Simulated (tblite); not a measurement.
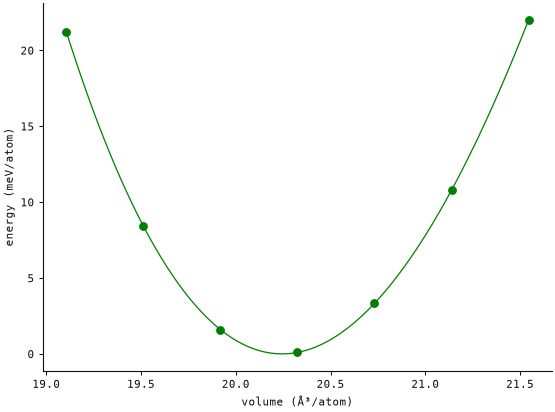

**Figure.** Energy against volume for Ag₂S, space group Fm-3m (No. 225).

A third-order Birch–Murnaghan fit gives V0 = 20.24 Å³/atom, B0 = 95.1 GPa and B′ = 4.8. The energy is 21.24 meV/atom at volume 19.11 Å³/atom and 21.98 meV/atom at 21.54 Å³/atom; the lowest computed point is at volume 20.33 Å³/atom (0.09 meV/atom), in a single well.

Calculation (tblite 0.8.0): tight-binding or semiempirical theory, no spin polarisation; energies at scaled volumes of the given cell, shape and fractions fixed, counted from the fit's minimum, third-order Birch-Murnaghan fit. Level: GFN1-xTB.

```json
{"setting": "k mesh", "value": "1×1×1"}
{"setting": "occupations", "value": "Fermi–Dirac"}
{"setting": "smearing width", "value": "0.05 eV"}
{"setting": "potentials", "value": "the method's own minimal valence basis"}
{"setting": "program settings", "value": "supercell 3,3,3"}
```

Cell as given: a = 4.418 Å, b = 4.418 Å, c = 4.418 Å, α = 60.00°, β = 60.00°, γ = 60.00°; 3 atoms.

Keep in mind: gamma point supercell.

Run times: 8 timed runs behind this took 4.5 to 33 s of wall time each (median 4.6 s), on one thread of Arm Neoverse V1. The hosts were shared with other jobs, which can slow a run.
